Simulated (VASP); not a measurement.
## LaH₃: 7 runs along one coordinate

System: LaH₃ (Fm-3m, 4 atoms in the cell).
Method: Kohn-Sham DFT of a periodic cell, PBE, VASP PAW PBE potentials, recommended, no spin polarisation (VASP 6.6.1).

The 7 runs differ only in the geometry, by an even scaling of the cell at fixed fractional positions. The structure derives from a Materials Project entry.

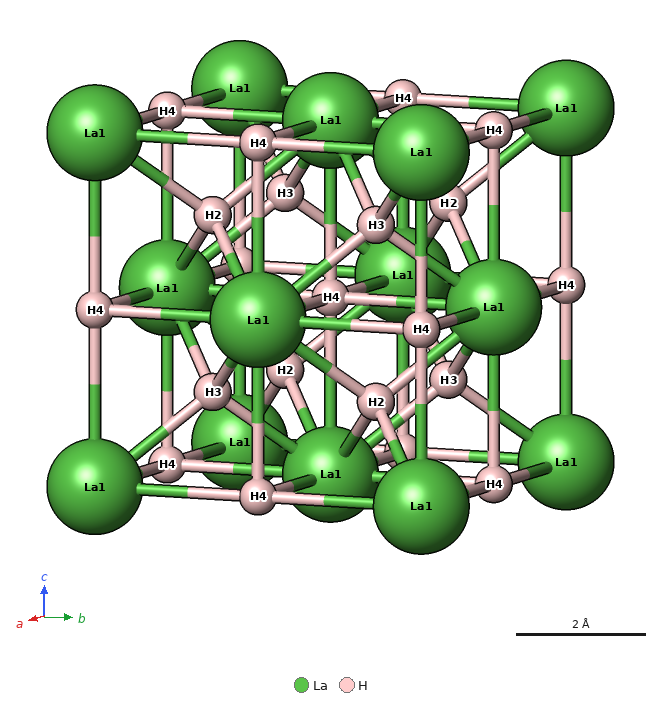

Figure 1. The structure of run 4 (ball-and-stick view of the cell 4 times as large as that of the calculation, set on its symmetry axes, seen slightly off an axis; atoms are numbered from 1 in the order of the input).

**INCAR of run 4**
```
SYSTEM = LaH3
ALGO = Normal
EDIFF = 1E-7
ENCUT = 520
GGA = PE
ISIF = 2
ISMEAR = -1
LASPH = .TRUE.
LCHARG = .FALSE.
LREAL = .FALSE.
LWAVE = .FALSE.
NBANDS = 15
NELM = 60
PREC = Accurate
SIGMA = 0.05
```

**KPOINTS of run 4**
```
k-points
0
G
  8 8 8
  0 0 0
```

**POSCAR of run 4**
```
LaH3
1.0
    0.0000000000      2.7864794500      2.7864794500
    2.7864794500      0.0000000000      2.7864794500
    2.7864794500      2.7864794500      0.0000000000
La H
1 3
Direct
    0.0000000000      0.0000000000      0.0000000000
    0.2500000000      0.2500000000      0.2500000000
    0.7500000000      0.7500000000      0.7500000000
    0.5000000000      0.5000000000      0.5000000000
```

Command:
```bash
cat potpaw_PBE.64/La/POTCAR potpaw_PBE.64/H/POTCAR > POTCAR
mpirun -np 1 vasp_std > vasp.out
```

Run 6 has the same physical settings and fractional positions; its lattice vectors (Å) are:
```
   0.000000    2.823148    2.823148
   2.823148    0.000000    2.823148
   2.823148    2.823148    0.000000
```

**Results, with one run withheld**

| run | volume per atom (Å³) | free energy per atom, from the lowest run given (meV) | pressure (GPa) |
| --- | --- | --- | --- |
| 1 | 10.169 | 9.29 | 4.98 |
| 2 | 10.385 | 3.72 | 3.00 |
| 3 | 10.601 | 0.69 | 1.21 |
| 4 | 10.818 | 0.00 | −0.42 |
| 5 | 11.034 | 1.40 | −1.90 |
| 6 | 11.250 | ? | ? |
| 7 | 11.467 | 9.74 | −4.46 |

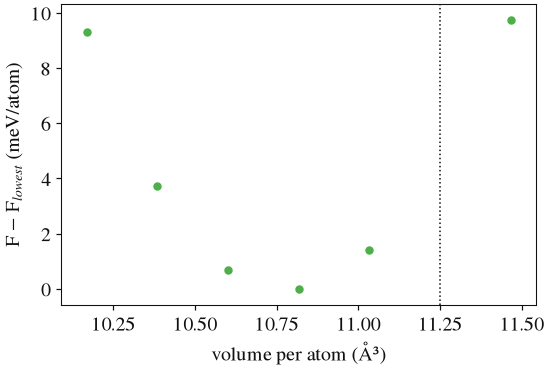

Figure 2. Free energy per atom of the runs given; the dotted line marks run 6.

Fit the runs given and predict run 6.

A cubic polynomial in V^(−2/3) (the Birch–Murnaghan form), fitted to the 6 runs given, misses them by at most 0.01 meV per atom. With x = V^(−2/3) − 0.20554 Å⁻², it reads F = 0.011126 + 168.91 x + 1.4212e+05 x² − 7682.4 x³ (meV per atom). At run 6 it gives 4.70 meV per atom, and the run itself gives 4.71. The slope of the fit gives a pressure −dF/dV of −3.10 GPa there, and the run prints −3.24 GPa. The two needn't agree exactly: the fit is approximate, and the printed stress carries an error of its own. The fit has its minimum at 10.778 Å³ per atom, where V d²F/dV² gives 78.9 GPa: the bulk modulus at this level, since symmetry fixes the shape and the positions.

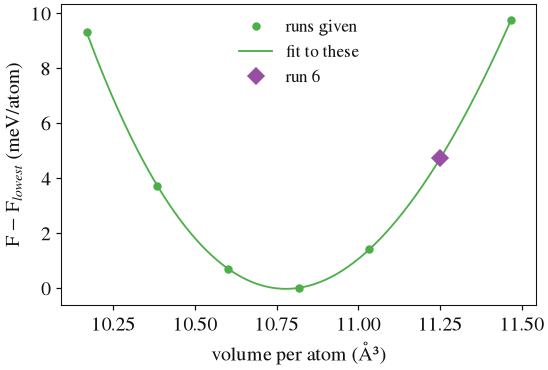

Figure 3. The fit and the withheld run.

**OSZICAR and lines of OUTCAR (run 6)**
```
N       E                     dE             d eps       ncg     rms          rms(c)
DAV:   1     0.103093204953E+03    0.10309E+03   -0.50328E+03   878   0.125E+03
DAV:   2    -0.893717238118E+01   -0.11203E+03   -0.97476E+02  1107   0.182E+02
DAV:   3    -0.175363040501E+02   -0.85991E+01   -0.85034E+01  1099   0.836E+01
DAV:   4    -0.180079816307E+02   -0.47168E+00   -0.47070E+00  1575   0.140E+01
DAV:   5    -0.180198048401E+02   -0.11823E-01   -0.11823E-01  1078   0.193E+00    0.539E+00
DAV:   6    -0.174274890363E+02    0.59232E+00   -0.99971E-01  1476   0.591E+00    0.261E+00
DAV:   7    -0.173165579124E+02    0.11093E+00   -0.55713E-01  1397   0.400E+00    0.691E-01
DAV:   8    -0.173203288329E+02   -0.37709E-02   -0.52870E-02  1464   0.239E+00    0.317E-01
DAV:   9    -0.173214377578E+02   -0.11089E-02   -0.33117E-02  1471   0.160E+00    0.247E-01
DAV:  10    -0.173193979258E+02    0.20398E-02   -0.75060E-03  1486   0.740E-01    0.523E-02
DAV:  11    -0.173193417440E+02    0.56182E-04   -0.87978E-04  1504   0.227E-01    0.147E-02
DAV:  12    -0.173193330666E+02    0.86774E-05   -0.58642E-05  1518   0.698E-02    0.230E-03
DAV:  13    -0.173193334410E+02   -0.37441E-06   -0.11189E-06  1578   0.883E-03    0.206E-03
DAV:  14    -0.173193331952E+02    0.24579E-06   -0.68970E-07  1456   0.730E-03    0.196E-04
DAV:  15    -0.173193332016E+02   -0.64042E-08   -0.13990E-08   613   0.915E-04
   1 F= -.17319333E+02 E0= -.17318915E+02  d E =-.837204E-03
[... from OUTCAR:]
  free energy    TOTEN  =       -17.31933320 eV
  energy without entropy =      -17.31849600  energy(sigma->0) =      -17.31891460
 E-fermi :   7.4770     XC(G=0):  -9.8501     alpha+bet :-14.4626
  free  energy   TOTEN  =       -17.3193332016 eV
  energy  without entropy=      -17.3184959973  energy(sigma->0) =      -17.31891460
```

Wall time of the runs with 4 atoms in the input: PBE equation of state (6 runs), 44 to 56 s each; PBE single point, 50 s. They ran on one MPI rank of AMD EPYC 7R43 (Zen 3). Each time covers all that its run computed. The hosts were shared with other jobs.
